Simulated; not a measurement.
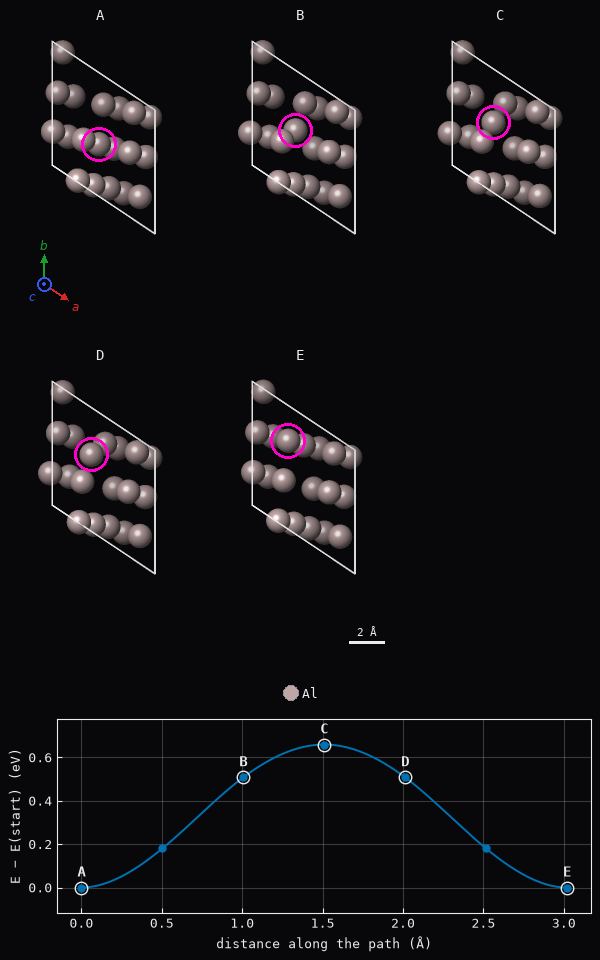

A nudged-elastic-band calculation for a defect cell of composition Al with an Al vacancy (19 atoms in the cell). Images are numbered from 0 (start) to 6 (end). Frames A to E are images 0, 2, 3, 4, 6. The picture is a spheres-only view of the reduced simulation cell (origin moved), seen along the c axis. The moving atom is ringed, with any periodic copies. Lengths and directions refer to the drawn axes.

These are results of DFT PBEsol, scalar-relativistic, plane waves, PAW, not measurements.

Input
```yaml
crystal:
  lattice:
    - [6.0233342682, 2.0077780894, 4.0155561788]
    - [-6.0233342682, -2.0077780894, 4.0155561788]
    - [2.0077780894, -6.0233342682, -4.0155561788]
  atoms:
    - { symbol: Al, position: [0.151462629, 0.0529101959, 0.704372825] }
    - { symbol: Al, position: [0.6083732303, 0.2040722819, 0.8016138805] }
    - { symbol: Al, position: [0.0975415986, 0.6932406502, 0.8016138805] }
    - { symbol: Al, position: [0.1959277181, 0.3975415986, 0.6043009484] }
    - { symbol: Al, position: [0.3, 0.1, 0.4] }
    - { symbol: Al, position: [0.55, 0.85, 0.9] }
    - { symbol: Al, position: [0.648115312, 0.5478647504, 0.6959800624] }
    - { symbol: Al, position: [0.7529101959, 0.248537371, 0.5014475669] }
    - { symbol: Al, position: [0.0024584014, 0.0067593498, -0.0016138805] }
    - { symbol: Al, position: [0.2478647504, 0.751884688, 0.4997494384] }
    - { symbol: Al, position: [0.3470898041, 0.451462629, 0.2985524331] }
    - { symbol: Al, position: [0.451884688, 0.1521352496, 0.1040199376] }
    - { symbol: Al, position: [0.7067593498, 0.9083732303, 0.6043009484] }
    - { symbol: Al, position: [0.8, 0.6, 0.4] }
    - { symbol: Al, position: [0.9040722819, 0.3024584014, 0.1956990516] }
    - { symbol: Al, position: [0.3932406502, 0.7916267697, 0.1956990516] }
    - { symbol: Al, position: [0.4916267697, 0.4959277181, 0.9983861195] }
    - { symbol: Al, position: [0.8521352496, 0.948115312, 0.3002505616] }
    - { symbol: Al, position: [0.948537371, 0.6470898041, 0.095627175] }
basis:
  ecutwfc: 420
kpoints:
  mp_grid: { grid: [4, 4, 4] }
hamiltonian:
  xc: pbesol
scf:
  occupations: { method: gaussian, width: 0.1 }
output:
  forces: true
neb:
  images: 5
  f_tol: 0.05
  max_iterations: 60
  order_check: false
  final_atoms:
    - { symbol: Al, position: [0.048537341, 0.3470898585, 0.8956271996] }
    - { symbol: Al, position: [0.5916268715, 0.1959277565, 0.7983861432] }
    - { symbol: Al, position: [0.1024583868, 0.7067592717, 0.7983861432] }
    - { symbol: Al, position: [0.1975416132, 0.3932407283, 0.6016138568] }
    - { symbol: Al, position: [0.2959277565, 0.0975416132, 0.4043008849] }
    - { symbol: Al, position: [0.5518847016, 0.8521352331, 0.9040199347] }
    - { symbol: Al, position: [0.65, 0.55, 0.7] }
    - { symbol: Al, position: [0.7481152984, 0.2478647669, 0.4959800653] }
    - { symbol: Al, position: [0.0040722435, 0.0024583868, -0.0043008849] }
    - { symbol: Al, position: [0.251462659, 0.7529101415, 0.5043728004] }
    - { symbol: Al, position: [0.3478647669, 0.4518847016, 0.2997494685] }
    - { symbol: Al, position: [0.4470898585, 0.151462659, 0.0985525175] }
    - { symbol: Al, position: [0.7083731285, 0.9040722435, 0.6016138568] }
    - { symbol: Al, position: [0.8067592717, 0.6083731285, 0.4043008849] }
    - { symbol: Al, position: [0.9, 0.3, 0.2] }
    - { symbol: Al, position: [0.4, 0.8, 0.2] }
    - { symbol: Al, position: [0.4932407283, 0.4916268715, 0.9956991151] }
    - { symbol: Al, position: [0.8529101415, 0.948537341, 0.3014474825] }
    - { symbol: Al, position: [0.9521352331, 0.6481152984, 0.1002505315] }
  climbing: false
```

Command:
```bash
dft run input.yaml --threads 4 --pin off --max-ram 9216MiB --backend cpu --events-out ev --progress --plain --runs-dir out
```

Read off the barrier and say what moves.

Answer. The barrier is about 0.66 eV in both directions, with image 3 at the top; the ends have the same energy. It is a vacancy jump: a nearby atom moves into the empty site and leaves its own site empty. An Al atom travels furthest, 2.80 Å from end to end, along [−1 3 2], on a straight line. At the highest image its nearest neighbour (Al) is 2.62 Å away, against 2.79 Å at the start, and the surrounding atoms stand up to 0.21 Å off the mean of their end positions. The band converged in 4 iterations. The largest component of the band force went from 1.2 to 0.014 eV/Å. No image climbed, so unless symmetry puts the highest image on the saddle point, the true maximum along this path can be higher.

Limits of the set-up: the periodic images lie only 7.5 Å apart, so the values are limited by the cell's size.

The PBEsol path search behind this (19 atoms in its input) needed 6.2 min of wall time on 4 threads of Arm Neoverse V1, with a peak memory of 2.6 GiB. The host was shared, so the time is rough. The program was a development build.
